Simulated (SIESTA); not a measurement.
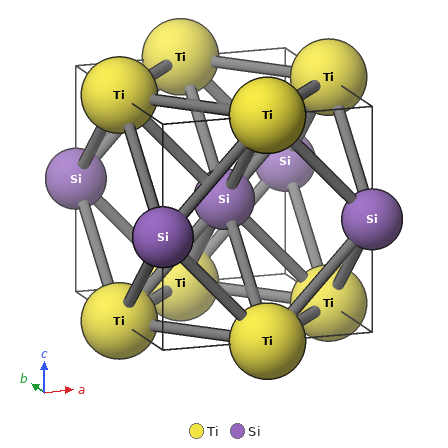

System: TiSi, space group Cmmm (No. 65). The picture shows the conventional cell.

The given structure:
```
CELL_PARAMETERS angstrom
1.81618 -2.11762 0.00000
1.81618 2.11762 0.00000
0.00000 0.00000 3.80393
ATOMIC_POSITIONS crystal
Ti 0.50000 0.50000 0.00000
Si 0.00000 0.00000 0.50000
```

Method: DFT in numerical atomic orbitals with pseudopotentials, no spin polarisation; energies at scaled volumes of the given cell, shape and fractions fixed, counted from the fit's minimum, third-order Birch-Murnaghan fit (SIESTA 5.4.2). Level: PBEsol.

- k mesh: 10×10×7
- occupations: Fermi–Dirac
- smearing width: 0.05 eV
- potentials: PseudoDojo 0.4 standard, converted to PSML, two zetas on semicore shells
- program settings: basis DZP, mesh cutoff 800 Ry

Predict the energy and pressure against volume. The volume takes the values 13.75, 14.04, 14.34, 14.63, 14.92, 15.22, 15.51 Å³/atom.

A third-order Birch–Murnaghan fit gives V0 = 14.23 Å³/atom, B0 = 146 GPa and B′ = 3.9. The energy is 7.84 meV/atom at volume 13.75 Å³/atom and 45.12 meV/atom at 15.51 Å³/atom; the lowest computed point is at volume 14.34 Å³/atom (0.35 meV/atom). The pressure falls from 5.37 GPa at volume 13.75 Å³/atom to −10.54 GPa at 15.51 Å³/atom, and changes sign near 14.24 Å³/atom.

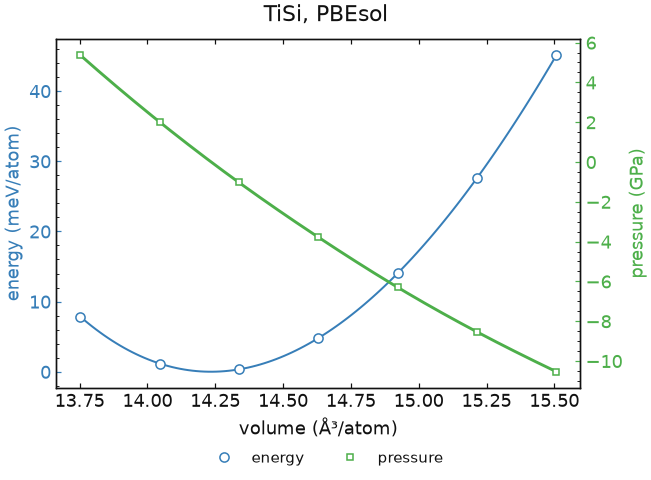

Caveats: mulliken charges mean little with such far-reaching orbitals; the atomic fractions, and in a volume scan the shape, are frozen while scaling, which makes layered, chain and framework solids too stiff.

Timing: the PBEsol equation of state behind this (2 atoms in its input) took 9.7 min on one thread of Arm Neoverse V2. The host was shared with other jobs, which can slow a run.
